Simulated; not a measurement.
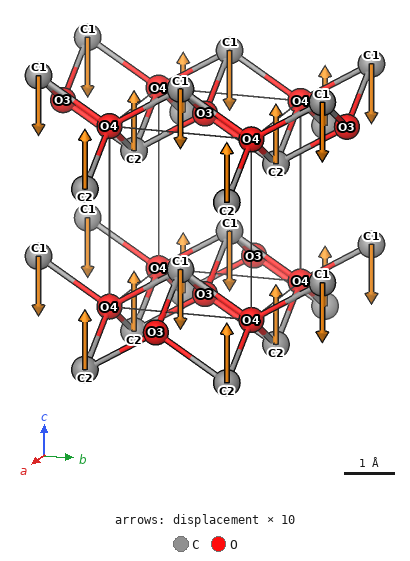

This is a relaxation of a crystal of CO (a generated structure, set up in P4/nmm) (coarse preliminary run). The starting structure is drawn; orange arrows show the displacements (the part carried along by the change of the cell is left out), 10 times their true length.

A ball-and-stick model of the cell of the calculation, seen slightly off an axis.

Case: Sn → C on all its sites, cell and atoms relaxed.

Theory: DFT PBEsol, scalar-relativistic, plane waves, PAW. Set-up: plane-wave cutoff 420 eV; k-point mesh 6 × 6 × 6; occupations gaussian; smearing width 0.1 eV; no spin polarisation; cell and atoms relaxed; force threshold 0.05 eV/Å; at most 60 steps.

**What happened in the run?**

The energy falls by 150 meV per atom in 5 accepted moves (7 points after the start). Largest force component: 2.5 eV/Å at the start, 0.024 eV/Å at the end. Pressure: −4.82 GPa at the start and 0.00 GPa at the end. At 2 points the geometry stayed and the basis and grid were re-selected for the new cell (energy shift of 1.9 meV per atom at most each time). The largest moves relative to the cell, 0.13 Å, are those of C1 and C2. C2 goes along +c. O stays in place. Cell: a = b 3.032 → 3.059 Å (+0.9 %), c 3.788 → 3.458 Å (−8.7 %). Volume −7.1 %. Some distances before and after: C1–O3 1.773 → 1.687 Å. Bond angles that change, for instance: O3–C1–O3 117.6° → 130.2°, C1–O3–C1 117.6° → 130.2°, C1–O3–C2 105.6° → 100.2°. The space group stays P4/nmm (No. 129).

Limits of the set-up: without a dispersion correction the spacing of layers or molecules that only dispersion holds together is unreliable.

The PBEsol cell relaxation behind this (4 atoms in its input) took 21 s of wall time on one thread of Intel Xeon Platinum 8259CL (Skylake/Cascade Lake), with a peak memory of 0.37 GiB. The command was `dft run input.yaml --threads 1 --pin off --max-ram 2560MiB --backend cpu --events-out ev --progress --plain --runs-dir out`. The host was shared, and the program was a development build.
